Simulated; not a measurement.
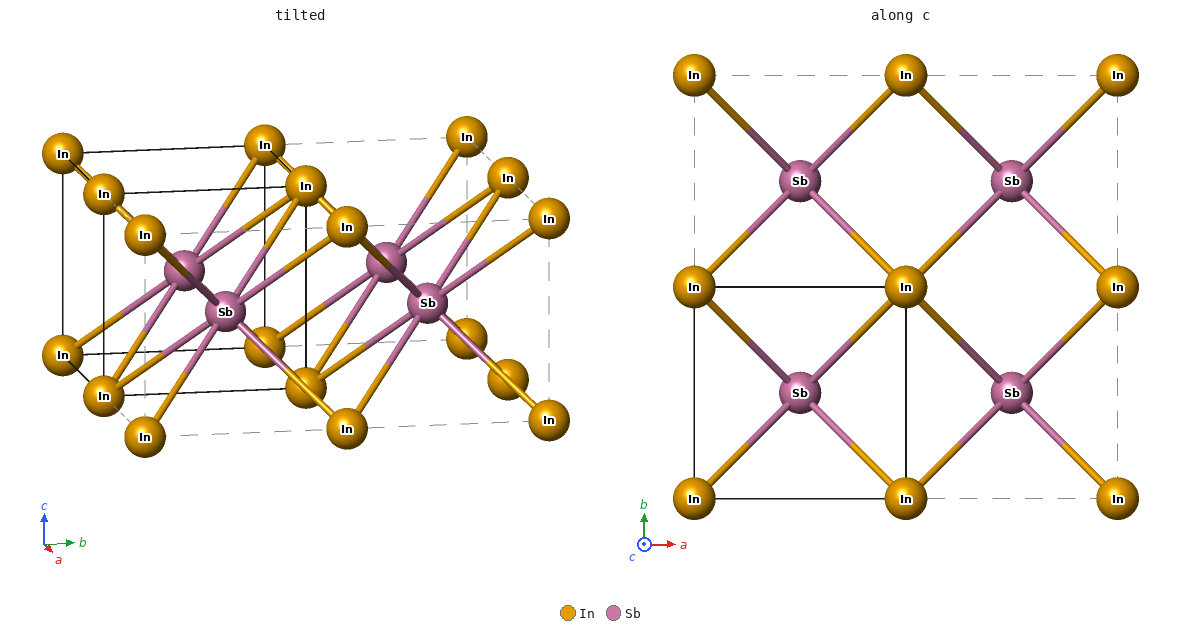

A ball-and-stick rendering, viewed slightly off an axis and along the c axis. 2×2×1 cells are drawn; the solid outline is the conventional unit cell.

- The structure is one of InSb.
- It is primitive cubic, space group Pm-3m (No. 221).
- This arrangement goes by the name caesium chloride (CsCl, B2) type.
- Content of the cell: 1 In, 1 Sb (Z = 1).
- Each In atom has eight Sb in a cubic arrangement around it. Each Sb atom is coordinated by eight In in a cubic arrangement.
- The bonds build a three-dimensional framework.

Origin of the cell: a structure listed in the Materials Project. The cell was then strained or its atoms displaced on purpose. It was run through an electronic-structure code as a DFT input.

Run time: the r2SCAN single point behind this (2 atoms in its input) took 40 s on one thread of Arm Neoverse V2, with a peak memory of 0.72 GiB. The host was shared, so the time is rough. The program was a development build.
